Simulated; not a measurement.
**ZrTiO4: density, localisation and related maps**

The calculation's input:

```
crystal:
  lattice:
    - [-3.8955784715, -3.8955784715, 0.0]
    - [-3.8955784715, 3.8955784715, 0.0]
    - [1.9477892358, 1.9477892358, -5.0699935831]
  atoms:
    - { symbol: Zr, position: [0.5, 0.5, 0.0] }
    - { symbol: Ti, position: [1.0, 0.0, 0.0] }
    - { symbol: Ti, position: [0.0, 0.75, 0.5] }
    - { symbol: Zr, position: [0.5, 0.25, 0.5] }
    - { symbol: O, position: [0.7043158743, 0.5, 0.4086317487] }
    - { symbol: O, position: [0.2043158743, 0.0, 0.4086317487] }
    - { symbol: O, position: [0.2956841257, 0.5, 0.5913682513] }
    - { symbol: O, position: [0.7956841257, 0.0, 0.5913682513] }
    - { symbol: O, position: [0.7956841257, 0.75, 0.0913682513] }
    - { symbol: O, position: [0.2956841257, 0.25, 0.0913682513] }
    - { symbol: O, position: [0.2043158743, 0.75, 0.9086317487] }
    - { symbol: O, position: [0.7043158743, 0.25, 0.9086317487] }
basis:
  ecutwfc: 500
kpoints:
  mp_grid: { grid: [6, 4, 6] }
hamiltonian:
  xc: r2scan
scf:
  occupations: { method: gaussian, width: 0.02 }
output:
  forces: true
  stress: true
  eigenvalues: true
  write_density: true
  write_potential: true
  elf: true
  volumetric_format: npy
relax:
  adjacent_minimum: "off"
  f_tol: 0.015
  max_steps: 60
  cell: { stress_tol: 0.15 }
```

Command:

```sh
dft run input.yaml --threads 2 --pin off --max-ram 5120MiB --backend cpu --events-out ev --progress --plain --runs-dir out
```

Below, planes, directions and counts refer to the conventional cell (a = 5.49 Å, b = 5.51 Å, c = 5.78 Å, α = 90.00°, β = 117.85°, γ = 90.00°).

The fields are those of the run's last geometry, not of the input's.

Space group P2/c; a cell that goes back to a database of computed crystals (as listed there, or changed since), not necessarily the ambient phase; computed without spin polarisation.

These are results of an electronic-structure code, DFT r2SCAN, scalar-relativistic, plane waves, PAW, not measurements.

The density is the valence pseudo-density of a PAW calculation; it isn't the true density close to the nuclei.

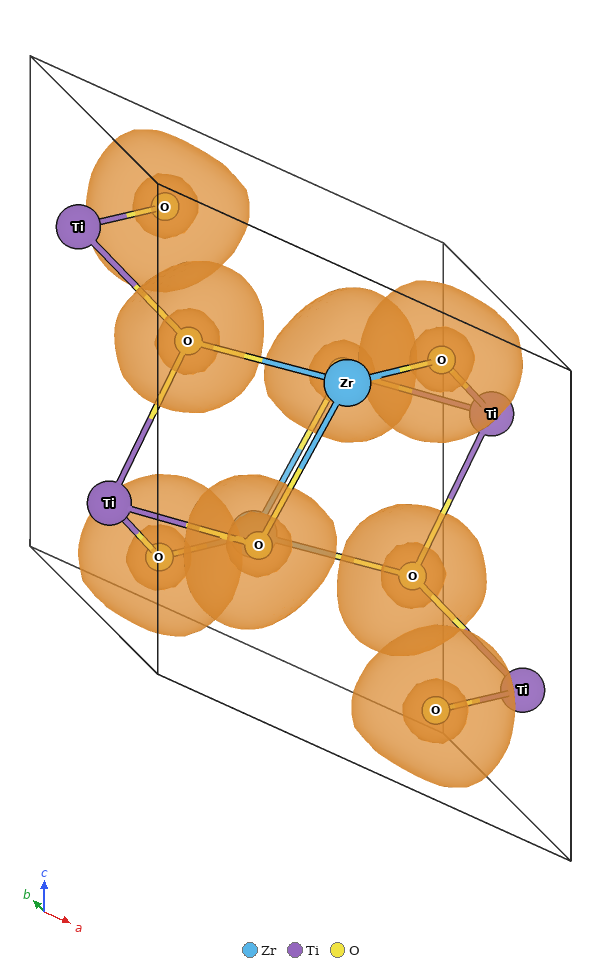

Figure 1. Isosurface of the ELF at 0.7 (orange), seen slightly off an axis. Only the valence region is drawn (cores and ρ < 0.01 e/Å³ removed). Sticks mark near contacts.

Q: Where are the electrons localised?

A: At this value the surface marks out eight regions wrapped around O (the valence shell of each), counted in one cell of 12 atoms. Regions shared between cells count once. Along the contacts the grid gives the following. Ti–O (1.92 Å): the ELF peaks at about 0.85 in the valence shell of O, 0.6 Å from its nucleus, and is about 0.25 at the midpoint (no shared electron pair shows on this line). Zr–O (2.05 Å): the ELF peaks at about 0.85 in the valence shell of O, 0.6 Å from its nucleus, and drops to about 0.20 between the two atoms: no shared electron pair shows on this line.

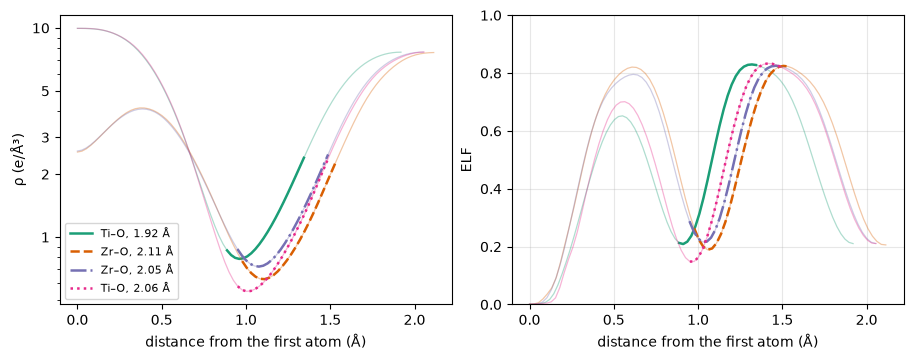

Figure 2. Valence pseudo-density and ELF along straight lines between neighbouring atoms. Thin, pale parts lie inside the atomic spheres.

Q: What can be read from the curves?

A: Ti–O (1.92 Å): ρ is about 0.79 e/Å³ halfway; the ELF peaks at about 0.85 in the valence shell of O, 0.6 Å from its nucleus, and is about 0.25 at the midpoint: no shared electron pair shows on this line.
Zr–O (2.11 Å): ρ at the midpoint is about 0.65 e/Å³; the ELF peaks at about 0.80 in the valence shell of O, 0.6 Å from its nucleus, and drops to about 0.20 between the two atoms: no shared electron pair shows on this line.
Zr–O (2.05 Å): the density is about 0.74 e/Å³ at the midpoint; the ELF peaks at about 0.85 in the valence shell of O, 0.6 Å from its nucleus, and drops to about 0.20 between the two atoms; no shared electron pair shows on this line.
Ti–O (2.06 Å): ρ is about 0.55 e/Å³ halfway; the ELF peaks at about 0.85 in the valence shell of O, 0.6 Å from its nucleus, and is about 0.20 at the midpoint; no shared electron pair shows on this line.

Q: Does the calculation give a band gap?

A: It is gapped, with a Kohn–Sham gap of 3.3 eV at the computed k-points, an upper bound to the gap of this method.

Time and hardware: the r2SCAN cell relaxation behind this (12 atoms in its input) needed 3 min on 2 threads of Intel Xeon Platinum 8488C (Sapphire Rapids), with a peak memory of 1.2 GiB. The host was shared, and the program was a development build.
